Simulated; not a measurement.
System: Ga, space group I4/mmm (No. 139).

Structure:
```
CELL_PARAMETERS angstrom
-1.38440 1.38440 2.31122
1.38440 -1.38440 2.31122
1.38440 1.38440 -2.31122
ATOMIC_POSITIONS crystal
Ga 0.00000 0.00000 0.00000
```

Calculation: all-electron LAPW DFT, no spin polarisation; energies at scaled volumes of the given cell, shape and fractions fixed, counted from the fit's minimum, third-order Birch-Murnaghan fit. Level: PBEsol.

- k mesh: 13×13×13
- occupations: Fermi–Dirac
- smearing width: 0.05 eV
- potentials: all electron LAPW, scalar relativistic
- program settings: basis error eV/atom 0.001

Predict the energy against volume. The volume takes the values 16.66, 17.01, 17.36, 17.72, 18.07, 18.43, 18.78 Å³/atom.

A third-order Birch–Murnaghan fit gives V0 = 17.64 Å³/atom, B0 = 62.3 GPa and B′ = 5.4. The energy is 12.01 meV/atom at volume 16.66 Å³/atom and 12.62 meV/atom at 18.78 Å³/atom; the lowest computed point is at volume 17.72 Å³/atom (0.06 meV/atom), in a single well.

```tsv
volume (Å³/atom)	energy (meV/atom)
16.66	12.01
17.01	4.70
17.36	0.85
17.72	0.06
18.07	1.99
18.43	6.28
18.78	12.62
```

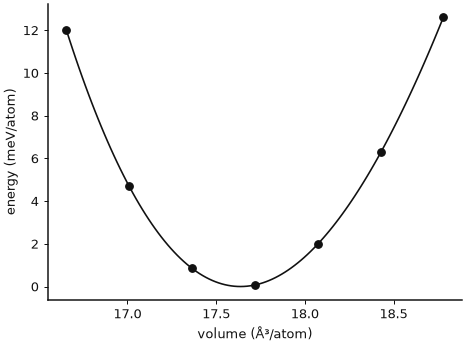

Keep in mind: the atomic fractions, and in a volume scan the shape, are frozen while scaling, which makes layered, chain and framework solids too stiff.

Time and hardware: the PBEsol equation of state behind this took 75 s on one thread of Arm Neoverse V2. The host was shared, so the time is rough. The program was a development build.
